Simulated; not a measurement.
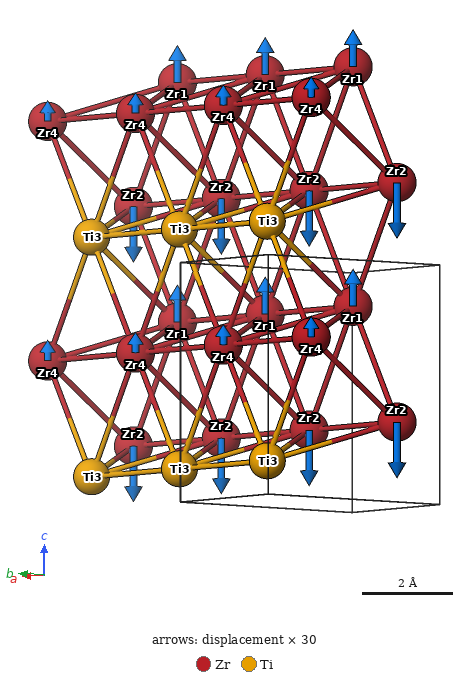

This is a relaxation of a crystal of Zr3Ti (set up in Pmm2). The starting structure is drawn; blue arrows show the displacements (the part carried along by the change of the cell is left out), 30 times their true length.

A ball-and-stick model of the cell of the calculation, repeated 3 × 1 × 2 with one cell outlined, seen from a free direction.

Case: 3 of 4 Ti sites taken by Zr, cell and atoms relaxed.

Level of theory: DFT PBEsol, scalar-relativistic, plane waves, PAW. Set-up: plane-wave cutoff 420 eV; k-point mesh 14 × 10 × 8; occupations gaussian; smearing width 0.1 eV; no spin polarisation; cell and atoms relaxed; force threshold 0.015 eV/Å; at most 60 steps.

What did the optimiser do to the structure, and how much energy did it gain?

Answer. The atom that moves furthest relative to the cell is Zr2 (0.042 Å along −c). By element the largest moves are Zr 0.042 Å, Ti 0.002 Å. The volume changes by +0.6 %, with a 3.115 → 3.127 Å (+0.4 %), b 4.981 → 4.989 Å (+0.2 %), c 5.395 → 5.399 Å (+0.1 %). Near-neighbour distances that change, for instance: Zr1–Zr2 3.115 → 3.181 Å, Zr1–Zr2 (another image) 3.115 → 3.059 Å, Zr2–Zr4 3.072 → 3.111 Å, Ti3–Zr4 3.115 → 3.135 Å. The space group stays Pmm2 (No. 25). After 2 accepted moves (4 points after the start) the energy has fallen by 17.5 meV per cell of the calculation. The largest force component goes from 0.39 to 0.009 eV/Å. The pressure goes from 0.76 to 0.02 GPa. The line search rejected the trial step at point 1 of the run, counted from 0. The SCF was repeated once at an unchanged geometry on a basis and grid sized afresh for the cell, which shifted the energy by less than 0.05 meV per cell of the calculation at most. Cost: 4.1 min on 1 thread of Arm Neoverse V2, on a shared host, peak memory 0.71 GiB.
